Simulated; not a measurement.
## Two runs on Ti

System: Ti (2 atoms in the cell).
Method of run 1: DFT, PBEsol, plane waves, PAW, no spin polarisation.

The structure derives from an entry of the Crystallography Open Database. Text and figures count atoms from 1; the logs count them from 0 in places.

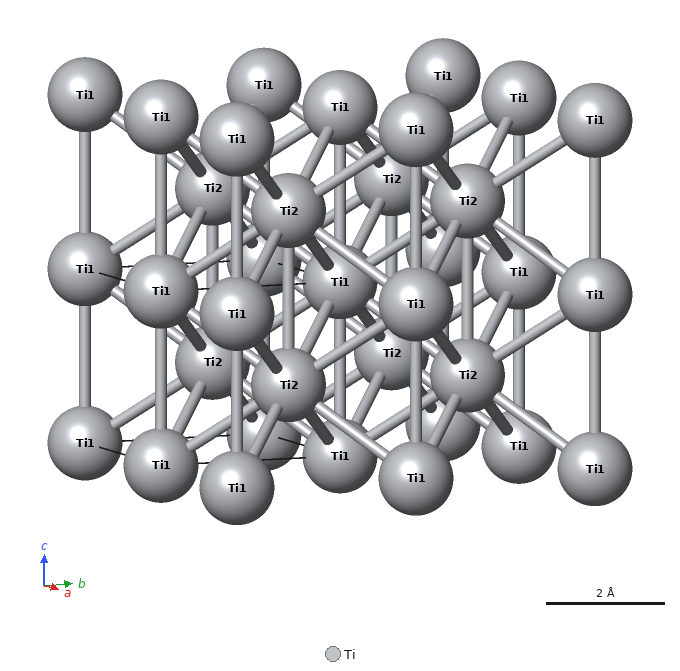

**Figure 1.** The structure as given in the input (ball-and-stick view of the cell of the calculation, repeated 2 × 2 × 2, seen slightly off an axis; atoms are numbered from 1 in the order of the input).

**Input, run 1**
```yaml
crystal:
  lattice:
    - [3.3065390897, 0.0, 0.0]
    - [0.0, 3.3065390897, 0.0]
    - [0.0, 0.0, 2.9853869669]
  atoms:
    - { symbol: Ti, position: [0.0, 0.0, 0.0] }
    - { symbol: Ti, position: [0.5, 0.5, 0.5] }
basis:
  ecutwfc: 420
kpoints:
  mp_grid: { grid: [24, 24, 24] }
hamiltonian:
  xc: pbesol
scf:
  occupations: { method: gaussian, width: 0.1 }
output:
  forces: true
  eigenvalues: true
  stress: true
```

Command:
```bash
dft run input.yaml --threads 1 --pin off --max-ram 2560MiB --backend cpu --events-out ev --progress --plain --runs-dir out
```

Hardware: 1 thread of Intel Xeon (Sapphire Rapids), 64 GiB of memory available, shared host.

**Output, shortened to warnings, some set-up lines, iterations and results (run 1)**
```
Basis set: ecut = 420 eV, 649 PW (Γ), exchange–correlation on 48×48×40 points (8 copies of the dense FFT grid, shifted against one another)
Symmetry: 32 space group operations
k-points: 1183 of 13824
Initial density: superposition of atomic densities (neutral atoms: chi_scale 0, normalization atom), corrected by the library's trained network
[...]
SCF iter   1: F=—  HF=-4947.616776 eV  |F-HF|=—  |Δ(HF+E_count)|=         —  Δρ=5.45e-3  dr2=6.06e-3  ethr=1.77e-3  ⟨swp⟩=3.6  Hψ=77703  notcnv=0
SCF iter   2: F=—  HF=-4947.614666 eV  |F-HF|=—  |Δ(HF+E_count)|=   2.11e-3  Δρ=2.43e-3  dr2=1.17e-3  ethr=2.53e-5  ⟨swp⟩=1.9  Hψ=34954  notcnv=0
SCF iter   3: F=—  HF=-4947.614381 eV  |F-HF|=—  |Δ(HF+E_count)|=   2.85e-4  Δρ=2.80e-4  dr2=1.17e-5  ethr=4.87e-6  ⟨swp⟩=3.0  Hψ=34118  notcnv=0
SCF iter   4: F=—  HF=-4947.614342 eV  |F-HF|=—  |Δ(HF+E_count)|=   3.95e-5  Δρ=3.15e-5  dr2=2.05e-7  ethr=4.88e-8  ⟨swp⟩=2.0  Hψ=22512  notcnv=0
SCF iter   5: F=-4947.614342 eV  HF=-4947.614342 eV  |F-HF|=2.04e-9  |Δ(HF+E_count)|=   1.50e-8  Δρ=4.40e-6  dr2=4.68e-9  ethr=8.54e-10  ⟨swp⟩=2.9  Hψ=33609  notcnv=0
SCF iter   6: F=-4947.614342 eV  HF=-4947.614342 eV  |F-HF|=7.28e-12  |Δ(HF+E_count)|=   2.38e-9  Δρ=2.78e-7  dr2=1.13e-11  ethr=1.95e-11  ⟨swp⟩=1.7  Hψ=53706  notcnv=0
SCF 1 converged in 6 iterations: F = -4947.614342 eV  dr2 = 1.13e-11
SCF converged after 6 iterations
Free energy (F): -4947.614342 eV
Harris-Foulkes:  -4947.614342 eV  (|F-HF|=7.28e-12)
Internal energy: -4947.594279 eV  (E = F + TS)
E sigma→0 (E₀):  -4947.604311 eV
Entropy (-TS):   -0.020063 eV (-10.031 meV/atom)
Fermi energy:    14.022570 eV
--- Per-component energies (eV) ---
  E_band       = -288.598402
  E_kinetic    = 548.075270
  E_local      = -1560.253139  (includes V_loc(G=0)·N_el)
  E_nonlocal   = 19.638336
  E_hartree    = 645.200533
  E_xc         = -194.235302
  E_vxc        = -244.133262  (∫ρ·V_xc dr)
  E_paw        = -2045.771182  (= ΣΔE_a)
  E_vpaw       = -342.326964  (= ΣTr[D̂ρ^β])
  E_aug_tail   = 0.000243  (compensation charges beyond the density's cutoff)
  E_ewald      = -2360.527806
  E_core_change = 0.278769  (= ΣΔE_core)
  E_smearing   = -0.020063  (= −TS)
  E_closure    = 0.000000  (closes the sum)
  Σ components = -4947.614342   (vs F -4947.614342, Δ=0.00e0)
--- Forces (eV/Å), atoms counted from 1 ---
  atom   1  Ti     0.00000000     0.00000000     0.00000000
  atom   2  Ti     0.00000000     0.00000000     0.00000000
  max |Σ_I F_I| component: 5.52e-30 eV/Å
--- Stress (GPa, compression-positive) ---
        2.431580      -0.000000       0.000000
       -0.000000       2.431580       0.000000
        0.000000       0.000000      -0.022596
  P = ⅓ Tr σ = 1.6135 GPa (16.135 kbar)
```

For run 2 the input was changed thus:
```diff
-    - [3.3065390897, 0.0, 0.0]
-    - [0.0, 3.3065390897, 0.0]
-    - [0.0, 0.0, 2.9853869669]
+    - [3.2102321259, 0.0, 0.0]
+    - [0.0, 3.2102321259, 0.0]
+    - [0.0, 0.0, 3.2102321259]
-  mp_grid: { grid: [24, 24, 24] }
+  mp_grid: { grid: [16, 16, 16] }
```

Predict how the results change.

With the same functional and potentials, run 2 lies 9.0 meV per atom higher (other lines of the input change too). The pressure goes from 1.61 to −0.07 GPa. The volume per atom goes from 16.32 to 16.54 Å³. The number of SCF iterations is the same. The irreducible k-points go from 1183 to 165. The plane waves at Γ go from 649 to 619. On the same kind of shared host run 2 took about 0.14 times as long.

**Output, shortened to warnings, some set-up lines, iterations and results (run 2)**
```
Basis set: ecut = 420 eV, 619 PW (Γ), exchange–correlation on 48×48×48 points (8 copies of the dense FFT grid, shifted against one another)
Symmetry: 96 space group operations
k-points: 165 of 4096
Initial density: superposition of atomic densities (neutral atoms: chi_scale 0, normalization atom), corrected by the library's trained network
[...]
SCF iter   1: F=—  HF=-4947.598640 eV  |F-HF|=—  |Δ(HF+E_count)|=         —  Δρ=5.41e-3  dr2=5.83e-3  ethr=1.77e-3  ⟨swp⟩=3.7  Hψ=10887  notcnv=0
SCF iter   2: F=—  HF=-4947.596557 eV  |F-HF|=—  |Δ(HF+E_count)|=   2.08e-3  Δρ=2.37e-3  dr2=1.03e-3  ethr=2.43e-5  ⟨swp⟩=2.0  Hψ=5034  notcnv=0
SCF iter   3: F=—  HF=-4947.596346 eV  |F-HF|=—  |Δ(HF+E_count)|=   2.11e-4  Δρ=3.03e-4  dr2=1.43e-5  ethr=4.28e-6  ⟨swp⟩=3.0  Hψ=4707  notcnv=0
SCF iter   4: F=—  HF=-4947.596316 eV  |F-HF|=—  |Δ(HF+E_count)|=   2.93e-5  Δρ=7.96e-6  dr2=2.29e-8  ethr=5.97e-8  ⟨swp⟩=1.2  Hψ=2787  notcnv=0
SCF iter   5: F=-4947.596316 eV  HF=-4947.596316 eV  |F-HF|=3.00e-11  |Δ(HF+E_count)|=   1.47e-9  Δρ=8.38e-7  dr2=7.23e-11  ethr=9.54e-11  ⟨swp⟩=2.0  Hψ=3268  notcnv=0
SCF iter   6: F=-4947.596316 eV  HF=-4947.596316 eV  |F-HF|=1.82e-12  |Δ(HF+E_count)|=  8.19e-12  Δρ=1.08e-7  dr2=3.08e-12  ethr=1.00e-12  ⟨swp⟩=1.5  Hψ=8035  notcnv=0
SCF 1 converged in 6 iterations: F = -4947.596316 eV  dr2 = 3.08e-12
SCF converged after 6 iterations
Free energy (F): -4947.596316 eV
Harris-Foulkes:  -4947.596316 eV  (|F-HF|=1.82e-12)
Internal energy: -4947.575672 eV  (E = F + TS)
E sigma→0 (E₀):  -4947.585994 eV
Entropy (-TS):   -0.020645 eV (-10.322 meV/atom)
Fermi energy:    13.766453 eV
--- Per-component energies (eV) ---
  E_band       = -293.986509
  E_kinetic    = 547.311001
  E_local      = -1574.015104  (includes V_loc(G=0)·N_el)
  E_nonlocal   = 19.620916
  E_hartree    = 649.511397
  E_xc         = -193.961540
  E_vxc        = -243.767261  (∫ρ·V_xc dr)
  E_paw        = -2045.672424  (= ΣΔE_a)
  E_vpaw       = -342.159009  (= ΣTr[D̂ρ^β])
  E_aug_tail   = 0.000239  (compensation charges beyond the density's cutoff)
  E_ewald      = -2350.648924
  E_core_change = 0.278769  (= ΣΔE_core)
  E_smearing   = -0.020645  (= −TS)
  E_closure    = -0.000000  (closes the sum)
  Σ components = -4947.596316   (vs F -4947.596316, Δ=0.00e0)
--- Forces (eV/Å), atoms counted from 1 ---
  atom   1  Ti     0.00000000    -0.00000000     0.00000000
  atom   2  Ti     0.00000000    -0.00000000    -0.00000000
  max |Σ_I F_I| component: 4.79e-29 eV/Å
--- Stress (GPa, compression-positive) ---
       -0.072013      -0.000000      -0.000000
        0.000000      -0.072013       0.000000
       -0.000000      -0.000000      -0.072013
  P = ⅓ Tr σ = -0.0720 GPa (-0.720 kbar)
```

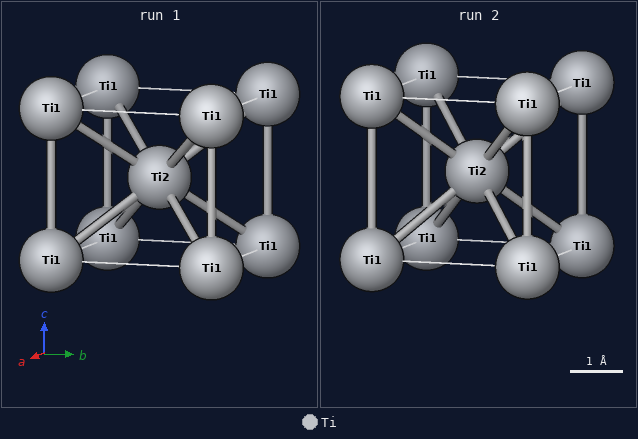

**Figure 2.** The two input geometries at one scale (ball-and-stick view of the cell of the calculation, seen slightly off an axis). No atom moves by more than 0.005 Å relative to the cell. The volume changes by +1.4 %, with a = b 3.307 → 3.210 Å (−2.9 %), c 2.985 → 3.210 Å (+7.5 %). Among the contacts that change: Ti1–Ti1 2.985 → 3.210 Å, Ti1–Ti2 2.774 → 2.780 Å.

**The two runs side by side**

| quantity | run 1 | run 2 |
| --- | --- | --- |
| outcome | converged | converged |
| free energy per atom (eV) | −2473.8072 | −2473.7982 |
| energy per atom, smearing taken to zero (eV) | −2473.8022 | −2473.7930 |
| gap on the mesh (eV) | 0.00 | 0.00 |
| pressure (GPa) | 1.61 | −0.07 |
| volume per atom (Å³) | 16.32 | 16.54 |
| largest force (eV/Å) | 0.000 | 0.000 |
| SCF iterations | 6 | 6 |
| irreducible k-points | 1183 | 165 |
| plane waves at Γ | 649 | 619 |
| wall time (shared host) | 17 s | 2.3 s |
